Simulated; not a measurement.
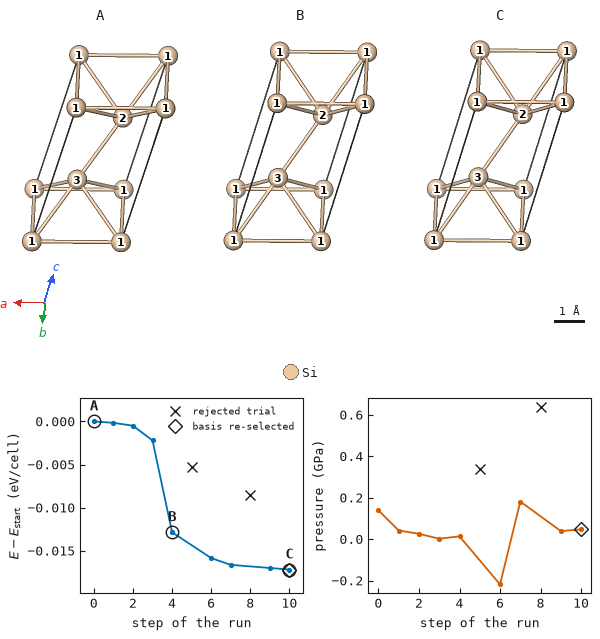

Frames of a relaxation of a crystal of Si (set up in Im-3m), marked on the history of the run. The picture is a ball-and-stick view of the cell of the calculation, seen from a free direction.

Case: 3 of 3 Pb sites taken by Si, cell and atoms relaxed.

All numbers below come from an electronic-structure code, DFT PBE+D3(BJ), scalar-relativistic, plane waves, PAW. Settings: plane-wave cutoff 420 eV; k-point mesh 12 × 12 × 12; occupations gaussian; smearing width 0.1 eV; no spin polarisation; cell and atoms relaxed; force threshold 0.015 eV/Å; at most 60 steps.

What happens along the run?

Answer. No atom moves by more than 0.005 Å relative to the cell. The volume changes by −0.3 %, with a = b 3.029 → 2.952 Å (−2.5 %), c 5.023 → 5.206 Å (+3.7 %), α 107.5° → 106.5°, β 107.5° → 106.5°. Near-neighbour distances that change, for instance: Si1–Si1 3.029 → 2.952 Å. The space group (tolerance 0.01 Å) goes from Im-3m (No. 229) to I4/mmm (No. 139). The energy falls by 17.2 meV per cell of the calculation in 7 accepted moves (10 points after the start). All forces vanish by symmetry, so only the cell relaxes. The pressure goes from 0.14 to 0.05 GPa. The line search rejected the trial steps at points 5, 8 of the run, counted from 0. At 1 point the geometry stayed and the basis and grid were re-selected for the new cell (energy shift of 0.2 meV per cell of the calculation at most each time). Energy changes below include the shifts from bases selected anew. From step 0 to 4: volume −0.1 %, energy −12.9 meV per cell of the calculation. From step 4 to 10: volume −0.1 %, energy −4.3 meV per cell of the calculation.

The PBE+D3(BJ) cell relaxation behind this (3 atoms in its input) needed 28 s of wall time on one thread of Intel Xeon 6975P-C (Granite Rapids), with a peak memory of 0.42 GiB. Launch command: `dft run input.yaml --threads 1 --pin off --max-ram 2560MiB --backend cpu --events-out ev --progress --plain --runs-dir out`. The host was shared, and the program was a development build.
